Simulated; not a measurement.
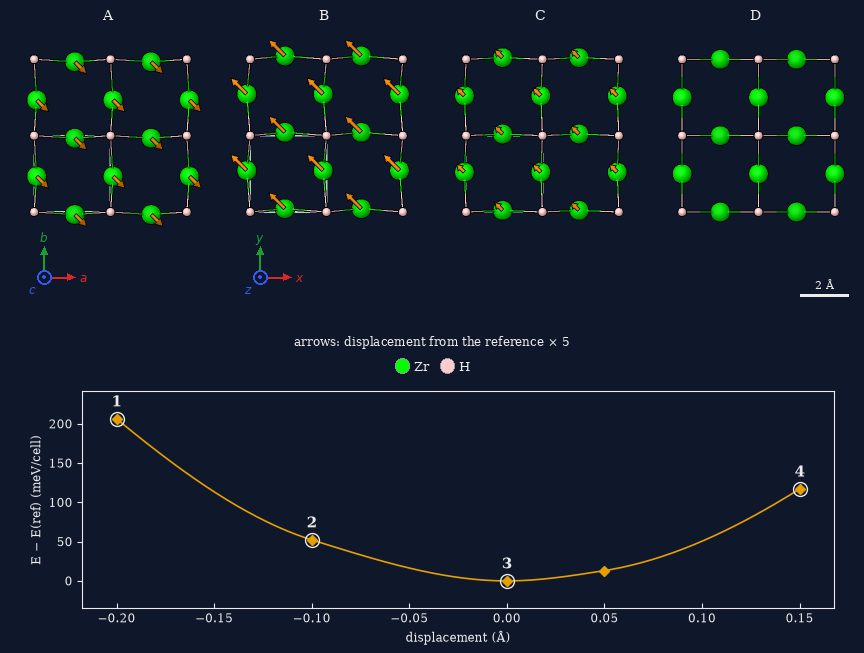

A scan of crystalline ZrH (P4_2/mmc): the whole Zr sublattice is shifted rigidly, along Cartesian [1 -1 0], all else fixed. The frames are shuffled; the numbered points of the plot belong to them. The picture is a ball-and-stick view of the cell of the calculation, repeated 2 × 2 × 2 with one cell outlined, seen along the c axis. Orange arrows: displacements from the reference.

Theory: DFT r2SCAN, scalar-relativistic, plane waves, PAW. (plane-wave cutoff 500 eV; k-point mesh 14 × 14 × 10; occupations gaussian; smearing width 0.15 eV; no spin polarisation). Energies (free energies at the smearing named) are counted from the cell as listed in its source, which wasn't relaxed.

### Match the frames to the points.

Point 1 is frame B (the displacement −0.20 Å, 206.4 meV/cell); 2 is frame C (the displacement −0.10 Å, 52.3 meV/cell); 3 is frame D (the displacement 0.00 Å, 0.0 meV/cell); 4 is frame A (the displacement 0.15 Å, 117.0 meV/cell). The lowest computed point lies at the displacement 0.00 Å (0.0 meV/cell). At the ends of the scan the energy is 206.4 meV/cell (−0.20 Å) and 117.0 meV/cell (0.15 Å). A fit over the points gives a curvature at zero of about 10 eV/Å² per cell. At the highest point the shortest interatomic distance is 1.93 Å, against 2.04 Å in the reference. The distortion takes the space group from P4_2/mmc to Ama2.

Cost: 5 of the runs behind this (r2SCAN single point; inputs of 4 atoms) took 24 to 50 s of wall time each (median 48 s), on one thread of Arm Neoverse V2. Launch command: `dft run input.yaml --threads 1 --pin off --max-ram 2560MiB --backend cpu --events-out ev --progress --plain --runs-dir out`. The hosts were shared, so the times are rough. The program was a development build.
